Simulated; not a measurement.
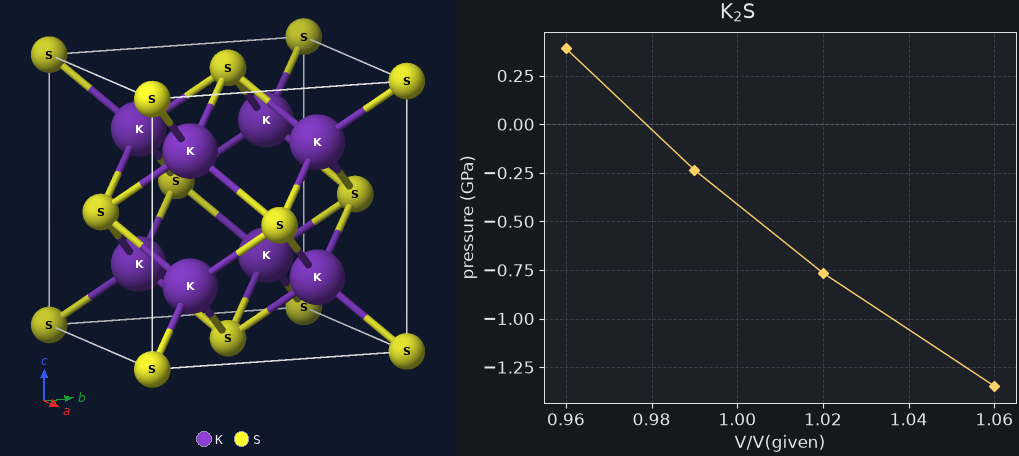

Computed with an electronic-structure code: periodic Kohn-Sham DFT of a crystal at fixed atoms, scaled to the stated factor times the given cell; pressure positive in compression. Level: PBEsol.

- method: frozen-core PAW
- relativity: scalar
- k mesh: 7×7×7
- occupations: Fermi–Dirac
- smearing width: 0.01 eV
- wave cutoff: 420 eV
- PAW set: soft_2

Cell as given: a = 5.226 Å, b = 5.226 Å, c = 5.226 Å, α = 60.00°, β = 60.00°, γ = 60.00°; 3 atoms.

Pressure against V/V(given) for K₂S, space group Fm-3m (No. 225). The conventional cell is drawn beside the plot.

V(given) is 33.65 Å³/atom.

The pressure falls from 0.390 GPa at V/V(given) 0.96 to −1.347 GPa at 1.06, and changes sign near 0.98.

Keep in mind: PAW files made with PBE.

Time and hardware: 4 timed runs behind this (inputs of 3 atoms) took 2.7 to 3.4 s of wall time each, on one thread of Intel Xeon Platinum 8488C (Sapphire Rapids). The hosts were shared, so the times are rough. The program was a development build.
